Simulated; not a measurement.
**From W to Sb**

System: W (Im-3m, 1 atom in the cell).
Method of run A: DFT r2SCAN, scalar-relativistic, plane waves, PAW, no spin polarisation.
System of run B: Sb (Im-3m, 1 atom in the cell).

On run A: The structure derives from a Materials Project entry. On run B: The structure was made by swapping elements on the sites of another compound; it need not be a known phase. It belongs to a series of runs on one base structure; here: W -> Sb on all its sites. Text and figures count atoms from 1; the logs count them from 0 in places.

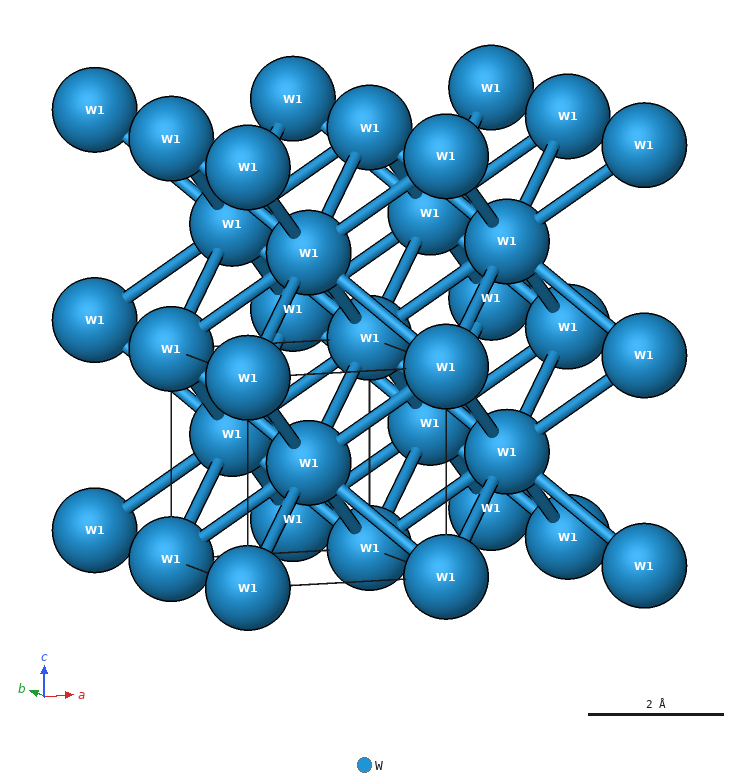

Fig. 1: The structure (ball-and-stick view of the cell 2 times as large as that of the calculation, set on its symmetry axes, repeated 2 × 2 × 2, seen slightly off an axis; atoms are numbered from 1 in the order of the input). An atom can appear more than once, as a periodic image.

### Input, run A
```yaml
crystal:
  lattice:
    - [-1.5851577801, 1.5851577801, 1.5851577801]
    - [1.5851577801, -1.5851577801, 1.5851577801]
    - [1.5851577801, 1.5851577801, -1.5851577801]
  atoms:
    - { symbol: W, position: [0.0, 0.0, 0.0] }
basis:
  ecutwfc: 500
kpoints:
  mp_grid: { grid: [8, 8, 8] }
hamiltonian:
  xc: r2scan
scf:
  occupations: { method: gaussian, width: 0.1 }
output:
  forces: true
  stress: true
  eigenvalues: true
```

Command:
```bash
dft run input.yaml --threads 1 --pin off --max-ram 2560MiB --backend cpu --events-out ev --progress --plain --runs-dir out
```

Hardware: 1 thread of Arm Neoverse V2, 24 GiB of memory available, shared host.

### Output, shortened to warnings, some set-up lines, iterations and results (run A)
```
Basis set: ecut = 500 eV, 381 PW (Γ), exchange–correlation on 96×96×96 points (64 copies of the dense FFT grid, shifted against one another)
Symmetry: 48 space group operations
k-points: 29 of 512
Initial density: superposition of atomic densities (neutral atoms: chi_scale 0, normalization atom), corrected by the library's trained network
[...]
SCF iter   1: F=—  HF=-10397.286151 eV  |F-HF|=—  |Δ(HF+E_count)|=         —  Δρ=7.25e-3  dr2=2.66e-3  dr2_τ=5.28e-2  ethr=1.77e-3  ⟨swp⟩=5.0  Hψ=1879  notcnv=0
SCF iter   2: F=—  HF=-10397.303612 eV  |F-HF|=—  |Δ(HF+E_count)|=   1.75e-2  Δρ=4.22e-3  dr2=6.42e-4  dr2_τ=1.28e-4  ethr=1.90e-5  ⟨swp⟩=2.9  Hψ=772  notcnv=0
SCF iter   3: F=—  HF=-10397.304356 eV  |F-HF|=—  |Δ(HF+E_count)|=   7.44e-4  Δρ=7.00e-4  dr2=2.04e-5  dr2_τ=1.40e-5  ethr=4.58e-6  ⟨swp⟩=2.4  Hψ=441  notcnv=0
SCF iter   4: F=—  HF=-10397.304367 eV  |F-HF|=—  |Δ(HF+E_count)|=   1.12e-5  Δρ=5.87e-5  dr2=1.35e-7  dr2_τ=1.60e-7  ethr=1.46e-7  ⟨swp⟩=2.3  Hψ=470  notcnv=0
SCF iter   5: F=-10397.304367 eV  HF=-10397.304367 eV  |F-HF|=7.18e-9  |Δ(HF+E_count)|=   5.59e-8  Δρ=9.33e-6  dr2=2.74e-9  dr2_τ=2.00e-9  ethr=9.61e-10  ⟨swp⟩=2.2  Hψ=475  …
SCF iter   6: F=-10397.304367 eV  HF=-10397.304367 eV  |F-HF|=2.78e-10  |Δ(HF+E_count)|=   7.84e-9  Δρ=2.17e-6  dr2=2.22e-10  dr2_τ=1.34e-10  ethr=1.96e-11  ⟨swp⟩=2.4  …
SCF 1 converged in 6 iterations: F = -10397.304367 eV  dr2 = 2.22e-10
SCF converged after 6 iterations
Free energy (F): -10397.304367 eV
Harris-Foulkes:  -10397.304367 eV  (|F-HF|=2.78e-10)
Internal energy: -10397.304367 eV  (E = F + TS)
E sigma→0 (E₀):  -10397.304367 eV
Entropy (-TS):   -0.000000 eV (-0.000 meV/atom)
Fermi energy:    22.139935 eV
--- Per-component energies (eV) ---
  E_band       = -97.644431
  E_kinetic    = 450.724711
  E_local      = -602.914521  (includes V_loc(G=0)·N_el)
  E_nonlocal   = 0.960933
  E_hartree    = 216.660598
  E_xc         = -249.133824
  E_vxc        = -259.997467  (∫ρ·V_xc dr)
  E_paw        = -8593.125099  (= ΣΔE_a)
  E_vpaw       = -133.142540  (= ΣTr[D̂ρ^β])
  E_aug_tail   = -0.000057  (compensation charges beyond the density's cutoff)
  E_vtau       = 13.403470  (kinetic-family band-sum trace: ∫τ·v_τ [+ j·A + Jᵃ·Aᵃ] dr)
  E_ewald      = -1619.889159
  E_core_change = -0.587949  (= ΣΔE_core)
  E_smearing   = -0.000000  (= −TS)
  E_closure    = 0.000000  (closes the sum)
  Σ components = -10397.304367   (vs F -10397.304367, Δ=0.00e0)
--- Forces (eV/Å), atoms counted from 1 ---
  atom   1  W     -0.00000000    -0.00000000     0.00000000
  max |Σ_I F_I| component: 1.16e-32 eV/Å
--- Stress (GPa, compression-positive) ---
       -0.229635       0.000000      -0.000000
       -0.000000      -0.229635      -0.000000
        0.000000      -0.000000      -0.229635
  P = ⅓ Tr σ = -0.2296 GPa (-2.296 kbar)
```

The input of run B differs as follows (lines with − go, lines with + come):
```diff
-    - [-1.5851577801, 1.5851577801, 1.5851577801]
-    - [1.5851577801, -1.5851577801, 1.5851577801]
-    - [1.5851577801, 1.5851577801, -1.5851577801]
+    - [-1.4263035032, 1.4263035032, 1.4263035032]
+    - [1.4263035032, -1.4263035032, 1.4263035032]
+    - [1.4263035032, 1.4263035032, -1.4263035032]
-    - { symbol: W, position: [0.0, 0.0, 0.0] }
+    - { symbol: Sb, position: [0.0, 0.0, 0.0] }
```

What does this change do to the results?

The total energies belong to different systems, so their difference says nothing on which is more stable or more accurate. The pressure goes from −0.23 to 367.29 GPa. The volume per atom goes from 15.93 to 11.61 Å³. The number of SCF iterations is the same. The plane waves at Γ go from 381 to 321.

### Output, shortened to warnings, some set-up lines, iterations and results (run B)
```
Basis set: ecut = 500 eV, 321 PW (Γ), exchange–correlation on 80×80×80 points (64 copies of the dense FFT grid, shifted against one another)
Symmetry: 48 space group operations
k-points: 29 of 512
Initial density: superposition of atomic densities (neutral atoms: chi_scale 0, normalization atom), corrected by the library's trained network
[...]
SCF iter   1: F=—  HF=-6490.770124 eV  |F-HF|=—  |Δ(HF+E_count)|=         —  Δρ=1.86e-2  dr2=1.54e-2  dr2_τ=6.50e-2  ethr=1.77e-3  ⟨swp⟩=5.5  Hψ=2140  notcnv=0
SCF iter   2: F=—  HF=-6490.786019 eV  |F-HF|=—  |Δ(HF+E_count)|=   1.59e-2  Δρ=8.51e-3  dr2=3.40e-3  dr2_τ=6.47e-5  ethr=1.03e-4  ⟨swp⟩=2.0  Hψ=761  notcnv=0  defer=18
SCF iter   3: F=—  HF=-6490.785128 eV  |F-HF|=—  |Δ(HF+E_count)|=   8.90e-4  Δρ=1.20e-3  dr2=1.33e-4  dr2_τ=6.16e-6  ethr=2.27e-5  ⟨swp⟩=2.4  Hψ=528  notcnv=0  defer=18
SCF iter   4: F=—  HF=-6490.785098 eV  |F-HF|=—  |Δ(HF+E_count)|=   3.00e-5  Δρ=6.27e-4  dr2=2.98e-5  dr2_τ=8.06e-7  ethr=8.84e-7  ⟨swp⟩=2.3  Hψ=556  notcnv=0  defer=18
SCF iter   5: F=—  HF=-6490.785113 eV  |F-HF|=—  |Δ(HF+E_count)|=   1.48e-5  Δρ=3.59e-5  dr2=3.96e-8  dr2_τ=1.33e-8  ethr=1.98e-7  ⟨swp⟩=2.0  Hψ=533  notcnv=0  defer=18
SCF iter   6: F=-6490.785113 eV  HF=-6490.785113 eV  |F-HF|=1.93e-9  |Δ(HF+E_count)|=   5.09e-9  Δρ=1.02e-5  dr2=5.68e-9  dr2_τ=1.77e-10  ethr=2.64e-10  ⟨swp⟩=6.5  Hψ=1646  …
SCF 1 converged in 6 iterations: F = -6490.785113 eV  dr2 = 5.68e-9
SCF converged after 6 iterations
Free energy (F): -6490.785113 eV
Harris-Foulkes:  -6490.785113 eV  (|F-HF|=1.93e-9)
Internal energy: -6490.779957 eV  (E = F + TS)
E sigma→0 (E₀):  -6490.782535 eV
Entropy (-TS):   -0.005156 eV (-5.156 meV/atom)
Fermi energy:    32.664017 eV
--- Per-component energies (eV) ---
  E_band       = 115.617437
  E_kinetic    = 235.125082
  E_local      = -706.331681  (includes V_loc(G=0)·N_el)
  E_nonlocal   = 371.469789
  E_hartree    = 419.387764
  E_xc         = -137.608114
  E_vxc        = -117.586767  (∫ρ·V_xc dr)
  E_paw        = -4606.653323  (= ΣΔE_a)
  E_vpaw       = -513.534619  (= ΣTr[D̂ρ^β])
  E_aug_tail   = -0.000001  (compensation charges beyond the density's cutoff)
  E_vtau       = 7.698963  (kinetic-family band-sum trace: ∫τ·v_τ [+ j·A + Jᵃ·Aᵃ] dr)
  E_ewald      = -2066.675511
  E_core_change = 0.506037  (= ΣΔE_core)
  E_smearing   = -0.005156  (= −TS)
  E_closure    = -0.000000  (closes the sum)
  Σ components = -6490.785113   (vs F -6490.785113, Δ=0.00e0)
--- Forces (eV/Å), atoms counted from 1 ---
  atom   1  Sb    -0.00000000     0.00000000    -0.00000000
  max |Σ_I F_I| component: 8.83e-32 eV/Å
--- Stress (GPa, compression-positive) ---
      367.292018       0.000000       0.000000
        0.000000     367.292018       0.000000
       -0.000000      -0.000000     367.292018
  P = ⅓ Tr σ = 367.2920 GPa (3672.920 kbar)
```

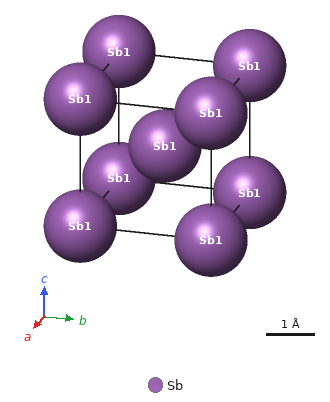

Fig. 2: The input structure of run B (spheres-only view of the cell 2 times as large as that of the calculation, set on its symmetry axes, seen at an oblique angle; atoms are numbered from 1 in the order of the input). An atom can appear more than once, as a periodic image.

### The two runs side by side

```tsv
quantity	run A	run B
outcome	converged	converged
free energy per atom (eV)	−10397.3044	−6490.7851
energy per atom, smearing taken to zero (eV)	−10397.3044	−6490.7825
gap on the mesh (eV)	0.00	0.00
pressure (GPa)	−0.23	367.29
volume per atom (Å³)	15.93	11.61
largest force (eV/Å)	0.000	0.000
SCF iterations	6	6
irreducible k-points	29	29
plane waves at Γ	381	321
wall time (shared host)	1.2 s	0.95 s
```

For run A: Spin–orbit coupling is left out, which matters for W. For run B: The cell is under a pressure of 367 GPa at this level, so it is not at its volume of zero pressure.
